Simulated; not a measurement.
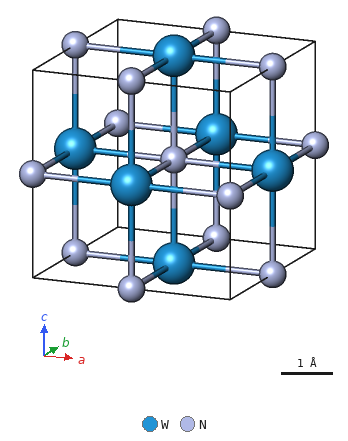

Phonons of a crystal of W$_{3}$N$_{4}$, at the zone centre. Style: ball-and-stick. Shown: the cell of the calculation, slightly off an axis.

These are results of an electronic-structure code, DFT PBE, scalar-relativistic, plane waves, PAW, not measurements. Set-up: plane-wave cutoff 420 eV; k-point mesh 8 × 8 × 8; occupations fermi dirac; smearing width 0.15 eV; no spin polarisation.

The frequencies depend somewhat on the k-mesh and the smearing.

Which optical modes does it have, at what frequencies, and is it stable there?

The calculation's cell holds 7 atoms, so there are 18 optical modes, in 6 levels. The optical modes span 4T₁u + 2T₂u. Two levels are unstable (imaginary frequency).

| level | symmetry | frequency (cm⁻¹) | activity |
| --- | --- | --- | --- |
| 1 | T₁u | 312i | infrared-active |
| 2 | T₂u | 97i | silent |
| 3 | T₁u | 294 | infrared-active |
| 4 | T₁u | 395 | infrared-active |
| 5 | T₂u | 405 | silent |
| 6 | T₁u | 448 | infrared-active |

The crystal is a metal, so free carriers screen the infrared response.

The modes drawn as arrows (one member of each degenerate set):

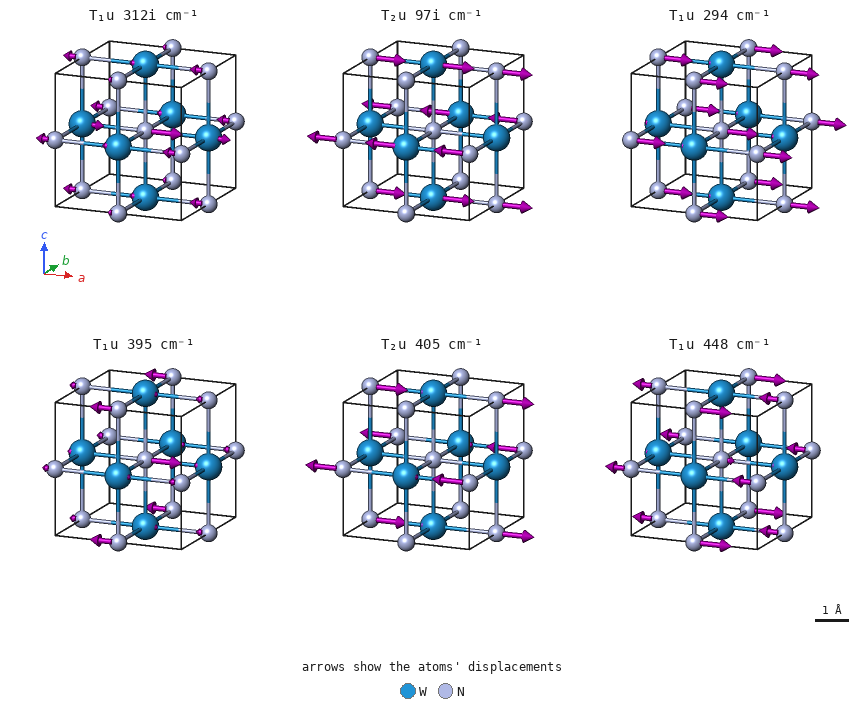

Cost: a run of the PBE phonon calculation behind this took 2 min (wall time) on 2 threads of Arm Neoverse V1, with a peak memory of 1.3 GiB. Launch command: `dft run input.yaml --threads 2 --pin off --max-ram 7168MiB --backend cpu --events-out ev --progress --plain --runs-dir out`. The host was shared, and the program was a development build.
